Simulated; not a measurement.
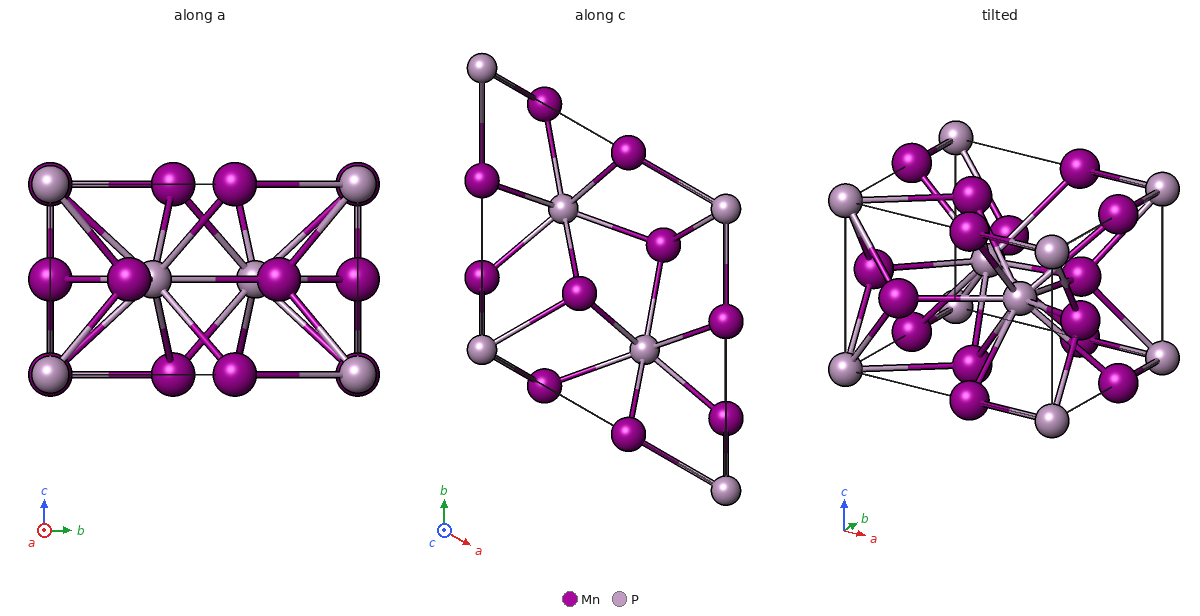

Crystal structure, ball-and-stick style, seen along the a axis, along the c axis and slightly off an axis. Lines trace the edges of the conventional unit cell.

Cell dimensions are a = 6.07 Å, b = 6.07 Å, c = 3.26 Å, α = 90.00°, β = 90.00°, γ = 120.00°.

Connected in the drawing: Mn–P up to 2.95 Å (cut-off distances).

Q: What is the chemical formula?

A: Mn$_{2}$P. The cell holds 6 Mn, 3 P, counting shared atoms by their share.

Q: Assign the space group.

A: P-62m (No. 189), with Mn on 3f, Mn on 3g, P on 1a and P on 2d.

Q: Describe the environment of the P atoms.

A: Each P has nine Mn at about 2.3 to 2.5 Å.

Q: Describe the connectivity.

A: The bonds build a three-dimensional framework.

Its origin is a structure as deposited in the Crystallography Open Database. The picture shows the end point of a geometry optimisation with the program, DFT PBE, scalar-relativistic, plane waves, PAW.

Timing: the PBE cell relaxation behind this (9 atoms in its input) took 2.3 min of wall time on one thread of AMD EPYC 9R45 (Zen 5), with a peak memory of 0.81 GiB. The host was shared, so the time is rough. The program was a development build.
